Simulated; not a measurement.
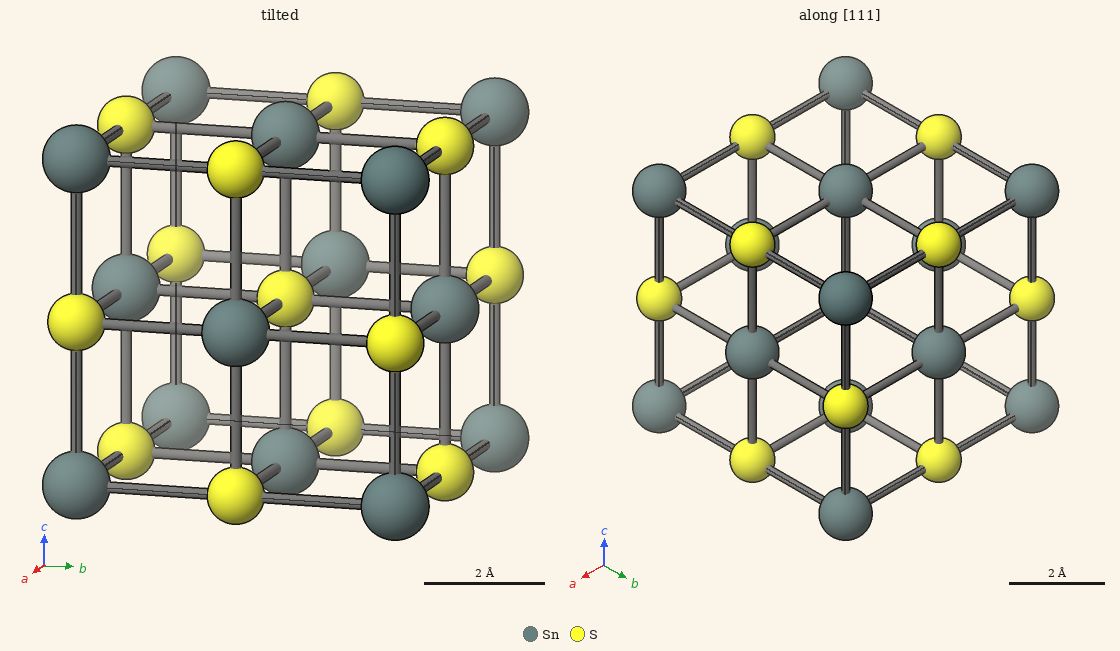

We look at a ball-and-stick model of the crystal slightly off an axis and along [111]. The edges of the conventional unit cell are marked. Cell: a = 5.605 Å, b = 5.605 Å, c = 5.605 Å, α = 90.00°, β = 90.00°, γ = 90.00°.

Formula: SnS. The structure has Fm-3m (No. 225) symmetry and a face-centred cubic lattice. Type of structure: rock salt (NaCl type). With Z = 4, the cell contains 4 Sn, 4 S. The neighbours of Sn are six S in an octahedral arrangement at about 2.8 Å. Each S atom is coordinated by six Sn in an octahedral arrangement at about 2.8 Å. The bonds build a three-dimensional framework.

The structure comes from a structure as deposited in the Crystallography Open Database, with elements exchanged, so it need not be a known form of the compound. The cell was then strained or its atoms displaced on purpose. It went into a calculation with the program.

At this level of theory the cell isn't at rest (compressed, at 9 GPa), so its distances can differ from those at equilibrium, the more so the softer the solid.

The PBE single point behind this (2 atoms in its input) took 1.3 s (wall time) on one thread (processor not recorded). The program was a development build.
